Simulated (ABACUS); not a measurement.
# Ni: geometry relaxation (part 3 of 3)

The same run, continued: Ni (Fm-3m, 1 atom in the cell); Kohn-Sham DFT of a periodic cell, PBE, PseudoDojo NC SR 0.5 PBE stringent, spin-polarised (ABACUS 3.10.1); cutoff 1428.6 eV, 12×12×12 k-mesh, fermi-dirac of 0.05 eV, collinear spins. The structure derives from a Materials Project entry.

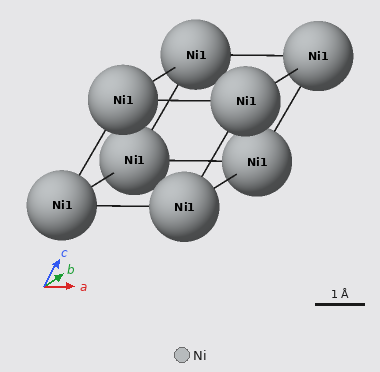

Figure 1. The geometry at step 1 of the log (spheres-only view of the cell of the calculation, seen at an oblique angle; atoms are numbered from 1 in the order of the input).

## Log, continued
```
----------------------------------------------------------
 E_KohnSham     -338.3941009987      -4604.0879431703
 E_KS(sigma->0) -338.3935874886      -4604.0809565071
 E_Harris       -338.3941011712      -4604.0879455163
 E_band         -21.9980699158       -299.2990958572
 E_one_elec     -173.1027860468      -2355.1842299113
 E_Hartree      97.9528532247        1332.7169392137
 E_xc           -43.7046854896       -594.6327519564
 E_Ewald        -219.5384556669      -2986.9739271900
 E_entropy(-TS) -0.0010270202        -0.0139733263
 E_descf        0.0000000000         0.0000000000
 E_exx          0.0000000000         0.0000000000
 E_Fermi        1.2699932200         17.2791442136
----------------------------------------------------------

 charge density convergence is achieved
 final etot is -4604.08794317029 eV
 EFERMI = 17.27914421362 eV

 STATE ENERGY(eV) AND OCCUPATIONS    NSPIN == 2
SPIN UP :
[... levels at 144 further k points ...]

-------------------------------------------------
 Total Magnetism (uB)
-------------------------------------------------
                        Ni1         0.7065880278
-------------------------------------------------

 correction force for each atom along direction 1 is 0.000000
 correction force for each atom along direction 2 is -0.000000
 correction force for each atom along direction 3 is -0.000000
------------------------------------------------------------------------------------------
 TOTAL-FORCE (eV/Angstrom)
------------------------------------------------------------------------------------------
                       Ni1         0.0000000000         0.0000000000         0.0000000000
------------------------------------------------------------------------------------------

----------------------------------------------------------------
 TOTAL-STRESS (KBAR)
----------------------------------------------------------------
       -81.2947488879        -0.0000000000         0.0000000000
         0.0000000000       -81.2947488879         0.0000000000
         0.0000000000        -0.0000000000       -81.2947488879
----------------------------------------------------------------
 TOTAL-PRESSURE: -81.294749 KBAR

 Largest gradient in force is 0.000000 eV/A.
 Threshold is 0.020000 eV/A.

 Largest gradient in stress is 81.294749 kbar.
 Threshold is 1.000000 kbar.

 Relaxation is not converged yet!
DIRECT COORDINATES
    atom                   x                   y                   z     mag                  vx                  vy                  vz
taud_Ni1            0.0000000000        0.0000000000        0.0000000000  1.0000        0.0000000000        0.0000000000        0.0000000000

                          Volume (Bohr^3) = 73.918909
                             Volume (A^3) = 10.953639

 Lattice vectors: (Cartesian coordinate: in unit of a_0)
            -0.000000           +1.762692           +1.762692
            +1.762692           +0.000000           +1.762692
            +1.762692           +1.762692           -0.000000
 Reciprocal vectors: (Cartesian coordinate: in unit of 2 pi/a_0)
            -0.283657           +0.283657           +0.283657
            +0.283657           -0.283657           +0.283657
            +0.283657           +0.283657           -0.283657

 -------------------------------------------
 STEP OF RELAXATION : 3
 -------------------------------------------

[... set-up of the moved cell ...]

 LCAO ALGORITHM --------------- ION=   3  ELEC=   1--------------------------------
          total magnetism (Bohr mag/cell) = 0.716727
       absolute magnetism (Bohr mag/cell) = 0.823706
                        nelec for spin up = 9.358363
                      nelec for spin down = 8.641637

 Density error is 0.009569127610
----------------------------------------------------------
     Energy           Rydberg                 eV
----------------------------------------------------------
 E_KohnSham     -338.3938873779      -4604.0850367090
 E_Harris       -339.4798656703      -4618.8605293903
 E_Fermi        1.3657100426         18.5814383950
----------------------------------------------------------

[... 9 further cycles ...]
 LCAO ALGORITHM --------------- ION=   3  ELEC=  11--------------------------------
          total magnetism (Bohr mag/cell) = 0.696862
       absolute magnetism (Bohr mag/cell) = 0.796296
                        nelec for spin up = 9.348431
                      nelec for spin down = 8.651569

 Density error is 0.000000043984
----------------------------------------------------------
     Energy           Rydberg                 eV
----------------------------------------------------------
 E_KohnSham     -338.3951366225      -4604.1020335546
 E_KS(sigma->0) -338.3946361822      -4604.0952247152
 E_Harris       -338.3951369004      -4604.1020373355
 E_band         -20.7464953741       -282.2705506184
 E_one_elec     -167.4562862113      -2278.3596583921
 E_Hartree      95.7741394362        1303.0740173784
 E_xc           -43.7318895457       -595.0028821276
 E_Ewald        -222.9800994212      -3033.7998927344
 E_entropy(-TS) -0.0010008806        -0.0136176788
 E_descf        0.0000000000         0.0000000000
 E_exx          0.0000000000         0.0000000000
 E_Fermi        1.3465487555         18.3207357090
----------------------------------------------------------

 charge density convergence is achieved
 final etot is -4604.10203355463 eV
 EFERMI = 18.32073570896 eV

 STATE ENERGY(eV) AND OCCUPATIONS    NSPIN == 2
SPIN UP :
 1/72 kpoint (Cartesian) = 0.00000 0.00000 0.00000 (314 pws)
       1     -85.408384       0.000579
       2     -45.684384       0.000579
       3     -45.684384       0.000579
       4     -45.684384       0.000579
       5       9.251535       0.000579
       6      15.793503       0.000579
       7      15.793503       0.000579
       8      15.793503       0.000579
       9      16.982503       0.000579
      10      16.982503       0.000579
      11      42.643258       0.000000
      12      46.254804       0.000000
      13      46.254804       0.000000
      14      46.254804       0.000000

 2/72 kpoint (Cartesian) = 0.02364 0.02364 0.02364 (325 pws)
       1     -85.406227       0.004630
       2     -45.698677       0.004630
       3     -45.686446       0.004630
       4     -45.686446       0.004630
       5       9.521782       0.004630
       6      15.725079       0.004630
       7      15.851538       0.004630
       8      15.851538       0.004630
       9      16.958347       0.004630
      10      16.958347       0.004630
      11      41.109590       0.000000
      12      44.064825       0.000000
      13      45.609855       0.000000
      14      45.609855       0.000000

 3/72 kpoint (Cartesian) = 0.04728 0.04728 0.04728 (326 pws)
       1     -85.400324       0.004630
       2     -45.737648       0.004630
       3     -45.692077       0.004630
       4     -45.692077       0.004630
       5      10.303229       0.004630
       6      15.567758       0.004630
       7      15.974668       0.004630
       8      15.974668       0.004630
       9      16.935207       0.004630
      10      16.935207       0.004630
      11      36.875820       0.000000
      12      43.399478       0.000000
      13      44.619438       0.000000
      14      44.619438       0.000000

 4/72 kpoint (Cartesian) = 0.07091 0.07091 0.07091 (331 pws)
       1     -85.392242       0.004630
       2     -45.790686       0.004630
       3     -45.699761       0.004630
       4     -45.699761       0.004630
       5      11.474511       0.004630
       6      15.477237       0.004630
       7      16.024214       0.004630
       8      16.024214       0.004630
       9      17.040492       0.004630
      10      17.040492       0.004630
      11      32.606343       0.000000
      12      42.784433       0.000000
      13      43.828031       0.000000
      14      43.828031       0.000000

 5/72 kpoint (Cartesian) = 0.09455 0.09455 0.09455 (328 pws)
       1     -85.384141       0.004630
       2     -45.843487       0.004630
       3     -45.707435       0.004630
       4     -45.707435       0.004630
       5      12.665748       0.004630
       6      15.817592       0.004630
       7      15.953303       0.004630
       8      15.953303       0.004630
       9      17.288737       0.004630
      10      17.288737       0.004630
      11      28.684392       0.000000
      12      42.116689       0.000000
      13      43.292775       0.000000
      14      43.292775       0.000000

 6/72 kpoint (Cartesian) = 0.11819 0.11819 0.11819 (329 pws)
       1     -85.378203       0.004630
       2     -45.881987       0.004630
       3     -45.713047       0.004630
       4     -45.713047       0.004630
       5      13.279474       0.004630
       6      15.861944       0.004630
       7      15.861944       0.004630
       8      17.000268       0.004630
       9      17.525416       0.004630
      10      17.525416       0.004630
      11      25.411910       0.000000
      12      41.641206       0.000000
      13      42.991467       0.000000
      14      42.991467       0.000000

[... levels at 138 further k points ...]

-------------------------------------------------
 Total Magnetism (uB)
-------------------------------------------------
                        Ni1         0.6968625175
-------------------------------------------------

 correction force for each atom along direction 1 is 0.000000
 correction force for each atom along direction 2 is 0.000000
 correction force for each atom along direction 3 is -0.000000
------------------------------------------------------------------------------------------
 TOTAL-FORCE (eV/Angstrom)
------------------------------------------------------------------------------------------
                       Ni1         0.0000000000         0.0000000000         0.0000000000
------------------------------------------------------------------------------------------

----------------------------------------------------------------
 TOTAL-STRESS (KBAR)
----------------------------------------------------------------
        -0.1932328013         0.0000000000        -0.0000000000
         0.0000000000        -0.1932328013        -0.0000000000
        -0.0000000000        -0.0000000000        -0.1932328013
----------------------------------------------------------------
 TOTAL-PRESSURE: -0.193233 KBAR

 Largest gradient in force is 0.000000 eV/A.
 Threshold is 0.020000 eV/A.

 Largest gradient in stress is 0.193233 kbar.
 Threshold is 1.000000 kbar.

 Relaxation is converged!

 --------------------------------------------
 !FINAL_ETOT_IS -4604.1020335546299975 eV
 --------------------------------------------
```

## File mulliken.txt
```
 2
CALCULATE THE MULLIkEN ANALYSIS FOR EACH ATOM
 Total charge of spin 1:	9.348
 Total charge of spin 2:	8.652
 Total charge:	18
Decomposed Mulliken populations
0                             Zeta of Ni              Spin 1              Spin 2                 Sum                Diff
s                                      0              1.0011              1.0009              2.0019              0.0002
s                                      1              0.2403              0.2462              0.4865             -0.0059
s                                      2             -0.0079             -0.0078             -0.0157             -0.0001
SUM OVER M+Zeta                                       1.2335              1.2393              2.4727             -0.0058

pz                                     0              1.0012              1.0021              2.0033             -0.0009
px                                     0              1.0012              1.0017              2.0028             -0.0005
py                                     0              1.0014              1.0020              2.0034             -0.0006
SUM OVER M                                            3.0037              3.0058              6.0095             -0.0020
pz                                     1              0.1931              0.1976              0.3907             -0.0045
px                                     1              0.0565              0.0615              0.1179             -0.0050
py                                     1              0.0778              0.0789              0.1567             -0.0011
SUM OVER M                                            0.3273              0.3380              0.6653             -0.0106
SUM OVER M+Zeta                                       3.3311              3.3437              6.6748             -0.0126

dz^2                                   0              0.9274              0.8800              1.8074              0.0474
dxz                                    0              0.9467              0.7103              1.6569              0.2364
dyz                                    0              0.8933              0.6352              1.5285              0.2581
dx^2-y^2                               0              0.9671              0.8287              1.7958              0.1384
dxy                                    0              0.9520              0.8930              1.8450              0.0590
SUM OVER M                                            4.6864              3.9472              8.6336              0.7392
dz^2                                   1              0.0296              0.0358              0.0654             -0.0062
dxz                                    1              0.0078              0.0096              0.0174             -0.0017
dyz                                    1              0.0207              0.0275              0.0482             -0.0069
dx^2-y^2                               1              0.0023              0.0005              0.0028              0.0017
dxy                                    1              0.0150              0.0230              0.0380             -0.0079
SUM OVER M                                            0.0753              0.0964              0.1717             -0.0211
SUM OVER M+Zeta                                       4.7617              4.0436              8.8053              0.7181

fz^3                                   0              0.0054              0.0063              0.0117             -0.0009
fxz^2                                  0              0.0029              0.0031              0.0060             -0.0001
fyz^2                                  0              0.0024              0.0027              0.0052             -0.0003
fzx^2-zy^2                             0              0.0012              0.0013              0.0026             -0.0001
fxyz                                   0              0.0038              0.0045              0.0083             -0.0007
fx^3-3*xy^2                            0              0.0030              0.0033              0.0063             -0.0003
f3yx^2-y^3                             0              0.0035              0.0038              0.0073             -0.0004
SUM OVER M                                            0.0222              0.0250              0.0472             -0.0028
SUM OVER M+Zeta                                       0.0222              0.0250              0.0472             -0.0028

SUM OVER M+Zeta+L                                     9.3484              8.6516             18.0000              0.6969

Total Charge on atom:                 Ni             18.0000
Total Magnetism on atom:              Ni              0.6969
```

## Trajectory as extended XYZ (Å, eV, eV/Å), 3 frames, from step=0 to step=2
```
1
Lattice="0.0000 1.7376 1.7376 1.7376 0.0000 1.7376 1.7376 1.7376 0.0000" Properties=species:S:1:pos:R:3:forces:R:3 step=0 energy=-4604.08929 pressure_GPa=9.27
Ni    0.0000    0.0000    0.0000    0.0000   0.0000   0.0000
1
Lattice="-0.0000 1.7903 1.7903 1.7903 0.0000 1.7903 1.7903 1.7903 -0.0000" Properties=species:S:1:pos:R:3:forces:R:3 step=1 energy=-4604.08794 pressure_GPa=-8.13
Ni    0.0000    0.0000    0.0000    0.0000   0.0000   0.0000
1
Lattice="-0.0000 1.7627 1.7627 1.7627 0.0000 1.7627 1.7627 1.7627 -0.0000" Properties=species:S:1:pos:R:3:forces:R:3 step=2 energy=-4604.10203 pressure_GPa=-0.02
Ni    0.0000    0.0000    0.0000    0.0000   0.0000   0.0000
```

This output came from the following input.

## Input file
```
INPUT_PARAMETERS
suffix              Ni
calculation         cell-relax
basis_type          lcao
pseudo_dir          ./
orbital_dir         ./
symmetry            1
dft_functional      pbe
ecutwfc             105
pseudo_rcut         10
nspin               2
nbands              14
ks_solver           genelpa
smearing_method     fd
smearing_sigma      0.00367493
scf_thr             1e-07
scf_nmax            100
mixing_type         broyden
mixing_beta         0.4
cal_force           1
cal_stress          1
out_mul             1
relax_nmax          60
force_thr_ev        0.02
relax_method        cg
out_stru            1
stress_thr          1
```

## File STRU
```
ATOMIC_SPECIES
Ni 58.6934 Ni.upf

NUMERICAL_ORBITAL
Ni_confined-atom_7au_3s2p2d1f.orb

LATTICE_CONSTANT
1.8897261246

LATTICE_VECTORS
0.0000000000 1.7375729330 1.7375729330
1.7375729330 0.0000000000 1.7375729330
1.7375729330 1.7375729330 0.0000000000

ATOMIC_POSITIONS
Direct

Ni
0.0
1
0.0000000000 0.0000000000 0.0000000000 1 1 1 mag 1
```

## File KPT
```
K_POINTS
0
Gamma
12 12 12 0 0 0
```

Launched with:
```bash
OMP_NUM_THREADS=1 mpirun -np 4 abacus > log
```

## Summary

- outcome: converged
- space group (tolerance 0.01 Å): Fm-3m (225)
- electrons treated: 18
- free energy: −4604.1020 eV
- Fermi energy: 18.321 eV
- net moment of the cell: 0.70 μB
- integrated absolute moment: 0.80 μB
- pressure: −0.02 GPa
- final volume: 10.95 Å³
- largest force (length of the vector) at the end: under 0.001 eV/Å
- final cell: a = 2.493 Å, b = 2.493 Å, c = 2.493 Å, α = 60.00°, β = 60.00°, γ = 60.00°
- hardware: 4 threads of Intel Xeon (Sapphire Rapids), 16 GiB of memory available, shared host

## Notes

Points of doubt noted for this run: home made orbitals.
